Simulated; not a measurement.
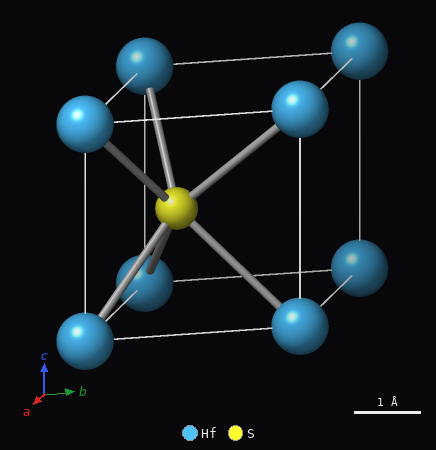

An orthographic ball-and-stick view of the structure, slightly off an axis. The lines enclose the simulation cell; boundary atoms appear with their images.

Here is the input:
```yaml
crystal:
  lattice:
    - [3.3977523862, -2.9e-09, 0.0]
    - [-1.6988761906, 2.9425398837, 0.0]
    - [0.0, 0.0, 3.4521912934]
  atoms:
    - { symbol: Hf, position: [0.0, 0.0, 0.0] }
    - { symbol: S, position: [0.6666666667, 0.3333333333, 0.5] }
basis:
  ecutwfc: 500
kpoints:
  mp_grid: { grid: [18, 18, 16] }
  band_path:
    path:
      - [[0.0, 0.0, 0.0], [0.5, 0.0, 0.0], [0.33333333, 0.33333333, 0.0], [0.0, 0.0, 0.0], [0.0, 0.0, 0.5], [0.5, 0.0, 0.5], [0.33333333, 0.33333333, 0.5], [0.0, 0.0, 0.5]]
      - [[0.5, 0.0, 0.5], [0.5, 0.0, 0.0]]
      - [[0.33333333, 0.33333333, 0.5], [0.33333333, 0.33333333, 0.0]]
    npoints: 14
hamiltonian:
  xc: r2scan
scf:
  occupations: { method: gaussian, width: 0.1 }
  n_extra_bands: 6
output:
  forces: true
  stress: true
  eigenvalues: true
  populations: true
  dos: { projected: true, de: 0.02, nscf_kmesh: { grid: [22, 22, 20] } }
  bader: true
  write_density: true
  write_potential: true
  elf: true
  volumetric_format: npy
```
Run as:
```sh
dft run input.yaml --threads 1 --pin off --max-ram 2560MiB --backend cpu --events-out ev --progress --plain --runs-dir out
```

Theory: DFT r2SCAN, scalar-relativistic, plane waves, PAW. Numerical settings: a plane-wave cutoff of 500 eV, k-point mesh 18×18×16, Gaussian smearing of 0.1 eV, no spin polarisation.

Predict the Bader charges.

Answer. Hf +1.43 e; S -1.43 e.

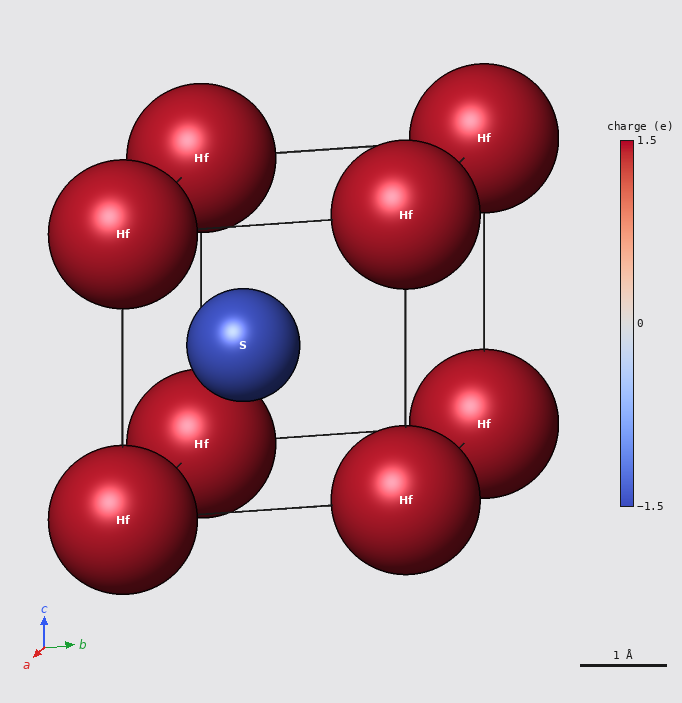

The atoms coloured by those charges.

Origin of the cell: a structure listed in the Materials Project. Earlier steps of the study, as a rule a relaxation of our own, may have changed the cell and positions, so they can lie some per cent off the listed ones. It went into a calculation with the program.

Run time: the r2SCAN single point behind this (2 atoms in its input) took 2.4 min on one thread of Arm Neoverse V1, with a peak memory of 0.67 GiB. The host was shared, so the time is rough. The program was a development build.
